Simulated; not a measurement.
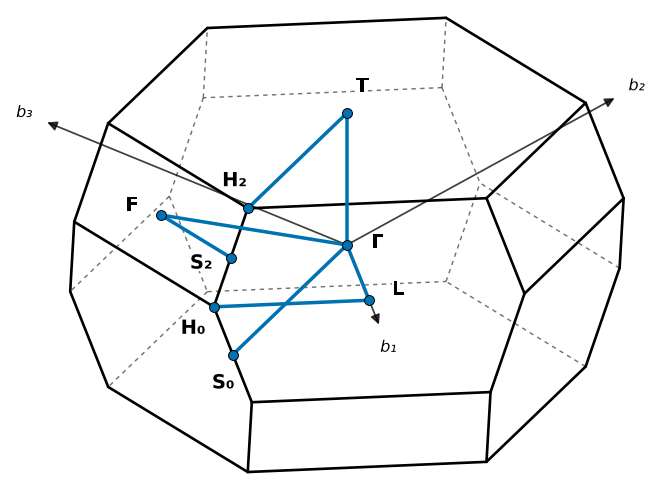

Crystal: NaHF2, coordinates from a relaxation with DFT LDA, scalar-relativistic, plane waves, PAW. The first Brillouin zone and its special points. Geometry calculated from the standardised cell; symmetry tolerance 0.002 Å.

Space group No. 166, R-3m, hexagonal axes; a = 3.346 Å, b = 3.346 Å, c = 13.565 Å, α = 90.00°, β = 90.00°, γ = 120.00°.

Labels and path follow the convention of Hinuma et al. (2017), as computed by seekpath; the arrows show the directions of the reciprocal primitive vectors b₁, b₂, b₃, in which coordinates are given; lengths include the factor 2π.

Q: List the special points with their coordinates and distances from Γ.

A:
```csv
point,k₁,k₂,k₃,length of k (1/Å)
Γ,0,0,0,0.000
T,1/2,1/2,1/2,0.695
L,1/2,0,0,1.109
F,1/2,0,1/2,1.179
S₀,0.349,−0.349,0,1.309
S₂,0.651,0,0.349,1.309
H₀,1/2,−0.197,0.197,1.333
H₂,0.803,0.197,1/2,1.333
```

Q: What is the zone's volume?

A: (2π)³ over the primitive cell's volume of 43.84 Å³: 5.66 Å⁻³.

Run time: the LDA cell relaxation behind this (4 atoms in its input) took 9.5 s of wall time on 4 threads of Arm Neoverse N1. Launch command: `dft run input.yaml --threads 4 --pin off --max-ram 5120MiB --backend cpu --events-out ev --progress --plain --runs-dir out`. The host was shared, so the time is rough. The program was a development build.
